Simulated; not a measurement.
The structure in question:

```
CELL_PARAMETERS angstrom
3.31442 0.00000 0.00000
-1.65721 2.87038 0.00000
0.00000 0.00000 29.80009
ATOMIC_POSITIONS crystal
W 0.66667 0.33333 0.50252
W 0.33333 0.66667 0.26994
W 0.33333 0.66667 0.73007
Se 0.33333 0.66667 0.55829
Se 0.66667 0.33333 0.32574
Se 0.66667 0.33333 0.78580
Se 0.33333 0.66667 0.44674
Se 0.66667 0.33333 0.21420
Se 0.66667 0.33333 0.67430
```

**Describe what this structure looks like.**

Formula: WSe2. Counting shared atoms by their share gives 3 W, 6 Se, or 9 atoms. The polyhedra are WSe6 trigonal prisms; they share edges. Each W atom is coordinated by six Se in a trigonal prismatic arrangement at 2.53 Å. Each Se atom is coordinated by three W in a trigonal pyramidal arrangement at 2.53 Å. Some metal-metal contacts may not be counted. The contacts within bonding distance build WSe2 layers parallel to (001).

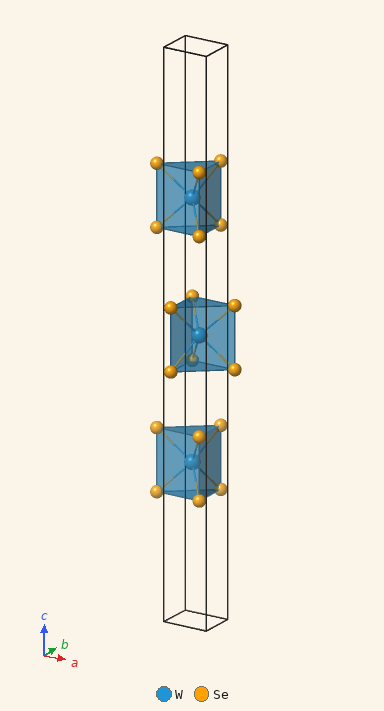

The image is a polyhedral drawing of a crystal, viewed slightly off an axis. Thin lines show the simulation cell, with boundary atoms drawn in all their periodic places. Some neighbours outside the box are added.

Its origin is a structure listed in the Materials Project. The cell was then strained or its atoms displaced on purpose. An electronic-structure calculation with the program was run on it.

Timing: the r2SCAN single point behind this (9 atoms in its input) took 38 s (wall time) on 2 threads of virtual AMD Turin (Zen 5), with a peak memory of 1.3 GiB. The command was `dft run input.yaml --threads 2 --pin off --max-ram 5120MiB --backend cpu --events-out ev --progress --plain --runs-dir out`. The host was shared, and the program was a development build.
